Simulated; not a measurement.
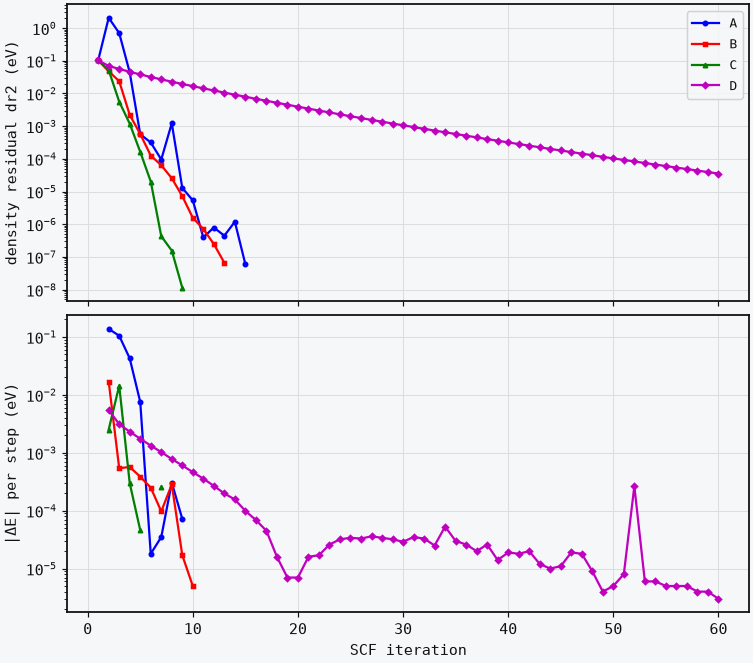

The same cell was run with different SCF settings; each curve is one run.
- system: Ti3O5 (Cmcm, 16 atoms in the cell)
- method: DFT, PBE, PAW, plane waves, scalar-relativistic; cutoff 420 eV, 4×4×2 k-mesh, Fermi–Dirac smearing of 0.03 eV
All start from atomic densities corrected by a trained network.

A: Anderson, beta 0.8, history 4, no preconditioner
B: Broyden, beta 0.7, preconditioner kerker_dos
C: default SCF settings
D: linear mixing, beta 0.05, no preconditioner

Q: How did each run end?

A: Run C converged in 9 iterations. Run B converged in 13 iterations. Run A converged in 15 iterations. Run D stopped unconverged after 60 (slow but unfinished convergence).

Q: Which setting needs the fewest iterations here?

A: Run C (default SCF settings), with 9 against 13 for the next.

The converged runs agree in energy within 1 meV per atom.

Timing: 4 timed runs behind this (inputs of 16 atoms; 1 unconverged or failed) lasted 7.6 to 22 s of wall time each, on 2 threads of Arm Neoverse V2. The hosts were shared with other jobs. The program was a development build.
